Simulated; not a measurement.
## Energy of CoTe₂ along an even scaling of the cell

System: CoTe₂ (P-3m1, 3 atoms in the cell).
Method: Kohn-Sham DFT of a periodic cell, PBE, built-in PAW, spin-polarised.

The 7 runs differ only in the geometry, by an even scaling of the cell at fixed fractional positions. The structure derives from a Materials Project entry.

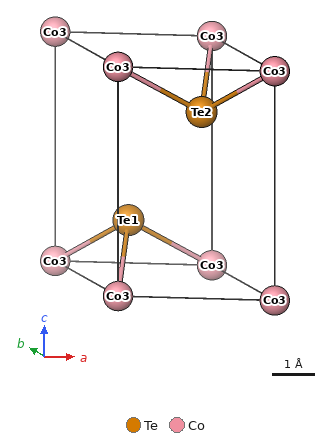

Figure 1. The structure of run 4 (ball-and-stick view of the cell of the calculation, seen slightly off an axis; atoms are numbered from 1 in the order of the input).

### Input of run 4
```yaml
crystal:
  lattice:
    - [3.7573615681, 0.0, 0.0]
    - [-1.878680784, 3.2539705691, 0.0]
    - [0.0, 0.0, 5.627757179]
  atoms:
    - { symbol: Te, position: [0.3333333333, 0.6666666667, 0.23537957] }
    - { symbol: Te, position: [0.6666666667, 0.3333333333, 0.76462043] }
    - { symbol: Co, position: [0.0, 0.0, 0.0], spin: 2.0 }
hamiltonian:
  xc: pbe
  pseudopotentials: { kind: paw }
magnetization:
  spin_polarized: true
kpoints:
  mp_grid: { grid: [8, 8, 5] }
scf:
  occupations: { method: fermi_dirac, width: 0.05 }
output:
  forces: true
  stress: true
  eigenvalues: true
```

Command:
```bash
dft run input.yaml --threads 2 --pin off --max-ram 5120MiB --backend cpu --events-out ev --progress --plain --runs-dir out
```

Lattice vectors (Å) and fractional positions of run 4:
```
   3.757362    0.000000    0.000000
  -1.878681    3.253971    0.000000
   0.000000    0.000000    5.627757
Te  0.333333  0.666667  0.235380
Te  0.666667  0.333333  0.764620
Co  0.000000  0.000000  0.000000
```

Run 3 differs from it as follows:
```diff
-    - [3.7573615681, 0.0, 0.0]
-    - [-1.878680784, 3.2539705691, 0.0]
-    - [0.0, 0.0, 5.627757179]
+    - [3.7321436165, 0.0, 0.0]
+    - [-1.8660718082, 3.2321311824, 0.0]
+    - [0.0, 0.0, 5.5899858585]
```

### Results, with one run withheld

```tsv
run	volume per atom (Å³)	free energy per atom, from the lowest run given (meV)	pressure (GPa)
1	21.559	36.45	7.41
2	22.018	18.61	5.10
3	22.477	?	?
4	22.936	1.03	1.19
5	23.394	0.00	−0.45
6	23.853	3.42	−1.91
7	24.312	10.81	−3.22
```

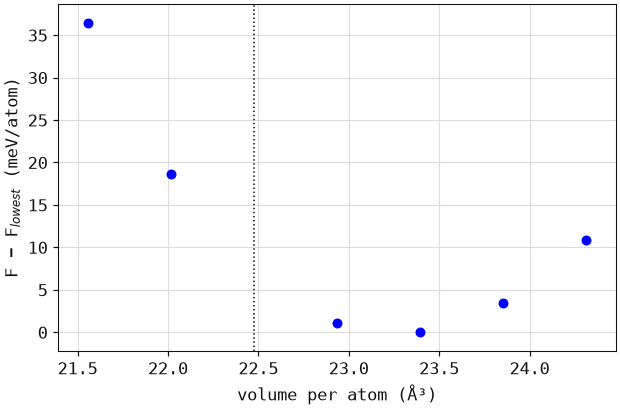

Figure 2. Free energy per atom of the runs given; the dotted line marks run 3.

What should run 3 give?

A cubic polynomial in V^(−2/3) (the Birch–Murnaghan form), fitted to the 6 runs given, misses them by under 0.01 meV per atom. With x = V^(−2/3) − 0.12373 Å⁻², it reads F = 0.74326 + 1807.7 x + 8.8878e+05 x² + 2.6499e+06 x³ (meV per atom). At run 3 it gives 7.03 meV per atom, and the run itself gives 7.03. The slope of the fit gives a pressure −dF/dV of 3.03 GPa there, and the run prints 3.03 GPa. The fit has its minimum at 23.264 Å³ per atom, where V d²F/dV² gives 81.2 GPa. Cell shape and fractional positions are held, so this is the stiffness under even scaling; the relaxed bulk modulus wasn't computed and can be far lower in a crystal of layers, chains or molecules like this one.

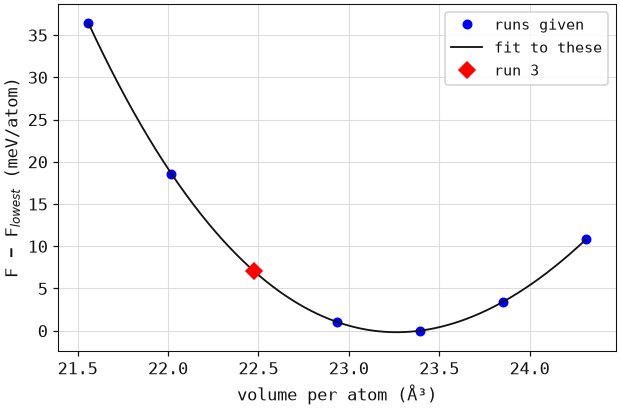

Figure 3. The fit and the withheld run.

### Output, shortened to warnings, some set-up lines, iterations and results (run 3)
```
WARN: the starting moments were not kept: the SCF closed with an absolute magnetisation of 1.1e-6 μB, where they sum to 2 μB in size (1 site). That is at most 0.1 of that sum. Measured as dr2_m measures the in/out step, that magnetisation stands 1.2e-12 eV from none, at or under the dr2_threshold of 1.0e-7 eV: it is no larger than a step whose dr2_m would equal this threshold. The system may hold …
Basis set: ecut = 420 eV, 1303 PW (Γ), exchange–correlation on 50×50×80 points (8 copies of the dense FFT grid, shifted against one another)
Symmetry: 12 space group operations
k-points: 40 of 320
Initial density: superposition of atomic densities (chi_scale 0.1, normalization cell)
[...]
SCF iter   1: F=—  HF=-19085.069374 eV  |F-HF|=—  |Δ(HF+E_count)|=         —  Δρ=9.92e-2 (↑8.36e-2 ↓9.92e-2)  dr2=1.93e0  dr2_m=4.94e0  M=0.240 μB ∫|m|=0.474 μB  β_m=0.30  …
SCF iter   2: F=—  HF=-19085.801281 eV  |F-HF|=—  |Δ(HF+E_count)|=   7.32e-1  Δρ=8.16e-2 (↑6.22e-2 ↓8.16e-2)  dr2=1.91e0  dr2_m=3.05e0  M=0.122 μB ∫|m|=0.345 μB  β_m=0.58  …
SCF iter   3: F=—  HF=-19086.646790 eV  |F-HF|=—  |Δ(HF+E_count)|=   8.46e-1  Δρ=2.18e-2 (↑1.79e-2 ↓2.18e-2)  dr2=4.98e-1  dr2_m=5.36e-3  M=-0.015 μB ∫|m|=0.046 μB  β_m=0.56  …
SCF iter   4: F=—  HF=-19086.632783 eV  |F-HF|=—  |Δ(HF+E_count)|=   1.40e-2  Δρ=6.87e-3 (↑6.87e-3 ↓3.92e-3)  dr2=2.43e-1  dr2_m=2.72e-3  M=-0.011 μB ∫|m|=0.024 μB  β_m=0.56  …
SCF iter   5: F=—  HF=-19086.617290 eV  |F-HF|=—  |Δ(HF+E_count)|=   1.55e-2  Δρ=6.48e-3 (↑6.48e-3 ↓4.13e-3)  dr2=6.27e-2  dr2_m=1.08e-3  M=0.000 μB ∫|m|=0.022 μB  β_m=0.78  …
[... 5 lines ...]
SCF iter  11: F=—  HF=-19086.628808 eV  |F-HF|=—  |Δ(HF+E_count)|=   6.91e-7  Δρ=2.04e-5 (↑2.04e-5 ↓1.62e-5)  dr2=1.00e-6  dr2_m=3.70e-9  M=-0.000 μB ∫|m|=0.000 μB  β_m=0.97  …
SCF iter  12: F=—  HF=-19086.628808 eV  |F-HF|=—  |Δ(HF+E_count)|=   1.04e-7  Δρ=7.12e-6 (↑6.62e-6 ↓7.12e-6)  dr2=1.27e-7  dr2_m=7.27e-11  M=-0.000 μB ∫|m|=0.000 μB  β_m=0.95 …
SCF iter  13: F=—  HF=-19086.628808 eV  |F-HF|=—  |Δ(HF+E_count)|=   1.66e-8  Δρ=3.34e-6 (↑3.34e-6 ↓3.05e-6)  dr2=2.73e-8  dr2_m=1.76e-11  M=-0.000 μB ∫|m|=0.000 μB  β_m=0.97 …
SCF iter  14: F=-19086.628808 eV  HF=-19086.628808 eV  |F-HF|=5.11e-8  |Δ(HF+E_count)|=   6.24e-9  Δρ=4.80e-6 (↑4.80e-6 ↓4.77e-6)  dr2=5.57e-8  dr2_m=4.66e-13  M=0.000 μB …
SCF 1 converged in 14 iterations: F = -19086.628808 eV  dr2 = 5.57e-8
WARN: the starting moments were not kept: the SCF closed with an absolute magnetisation of 1.1e-6 μB, where they sum to 2 μB in size (1 site). That is at most 0.1 of that sum. Measured as dr2_m measures the in/out step, that magnetisation stands 1.2e-12 eV from none, at or under the dr2_threshold …
SCF converged after 14 iterations
Magnetization: 0.0000 μB (24.5000 up, 24.5000 down)
Absolute magnetization: 0.0000 μB (∫|ρ↑−ρ↓|, with the PAW one-centre terms)
Spin contamination: 0.0000 ħ² per cell (⟨S²⟩ above its minimum at these occupations)
Per-site moments (μB) at R_I (Å): [(-1.2050458952180218e-7, 1.0414470740768906), (-1.2050458973477098e-7, 1.0414470740768904), (6.924067121319021e-7, 1.0414470740768904)]
Free energy (F): -19086.628808 eV
Harris-Foulkes:  -19086.628808 eV  (|F-HF|=5.11e-8)
Internal energy: -19086.617021 eV  (E = F + TS)
E sigma→0 (E₀):  -19086.622915 eV
Entropy (-TS):   -0.011787 eV (-3.929 meV/atom)
Fermi energy:    12.321251 eV
--- Per-component energies (eV) ---
  E_band       = -761.492172
  E_kinetic    = 819.812489
  E_local      = -6530.198746  (includes V_loc(G=0)·N_el)
  E_nonlocal   = -162.320145
  E_hartree    = 3390.804429
  E_xc         = -408.826570
  E_vxc        = -415.286410  (∫ρ·V_xc dr)
  E_paw        = -10843.577205  (= ΣΔE_a)
[...]
```

The program warns: some starting moments were not kept.

Run times: 7 timed runs behind this (PBE single point; inputs of 3 atoms) needed 7.3 to 9 s of wall time each (median 8.2 s), on 2 threads of Arm Neoverse V1. The hosts were shared with other jobs. The program was a development build.
